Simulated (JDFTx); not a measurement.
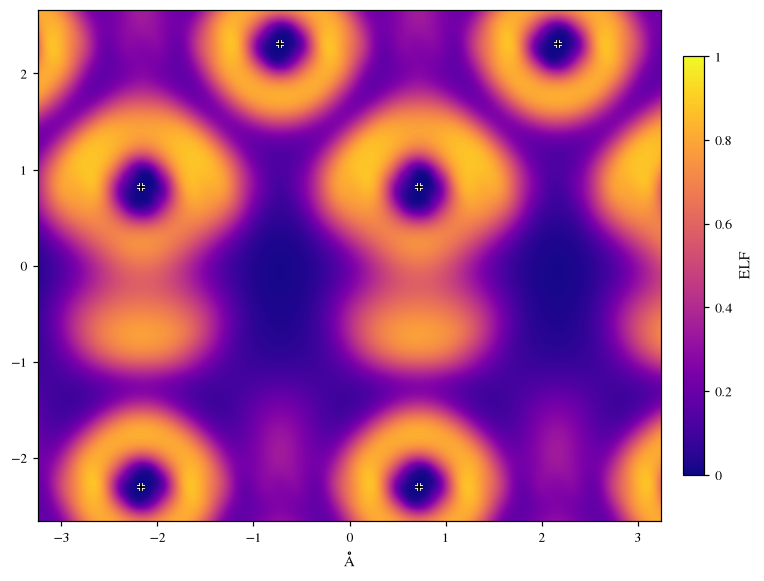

The ELF on a plane through atoms (crosses mark nuclei in the plane).

Computed with JDFTx, Kohn-Sham DFT of a periodic cell, PBEsol, PseudoDojo-SR-PBEsol-0.4.1-standard.

Candidates:
A. Hf, a = 3.59 Å, b = 3.59 Å, c = 3.59 Å, α = 90.00°, β = 90.00°, γ = 90.00°. Space group Im-3m; computed pressure about −7 GPa in this cell.
B. CdTe, a = 6.41 Å, b = 6.41 Å, c = 6.41 Å, α = 90.00°, β = 90.00°, γ = 90.00°. Space group F-43m.
C. WN₂, a = 2.90 Å, b = 2.90 Å, c = 3.87 Å, α = 90.00°, β = 90.00°, γ = 120.00°. Space group P-6m2; a cell that goes back to a database of computed crystals (as listed there, or changed since), not necessarily the ambient phase; computed pressure about 2 GPa in this cell.

Which candidate gave the map?

Answer. Candidate C: WN₂ on the (011̄) plane of the conventional cell, which holds W and N. W–N (2.08 Å): the ELF peaks at about 0.85 in the valence shell of N, 0.6 Å from its nucleus, and is about 0.30 at the midpoint. W–W (2.90 Å): the ELF is about 0.25 at the midpoint: no shared electron pair shows on this line.

Wall-clock times: PBEsol equation of state (2 runs), 9.8 to 48 s each on one thread of Intel Xeon 6975P-C (Granite Rapids); PBEsol single point (2 atoms), 3.5 min on one thread of Arm Neoverse V1. The times give a sense of scale, and aren't a controlled comparison. The hosts were shared, so the times are rough.
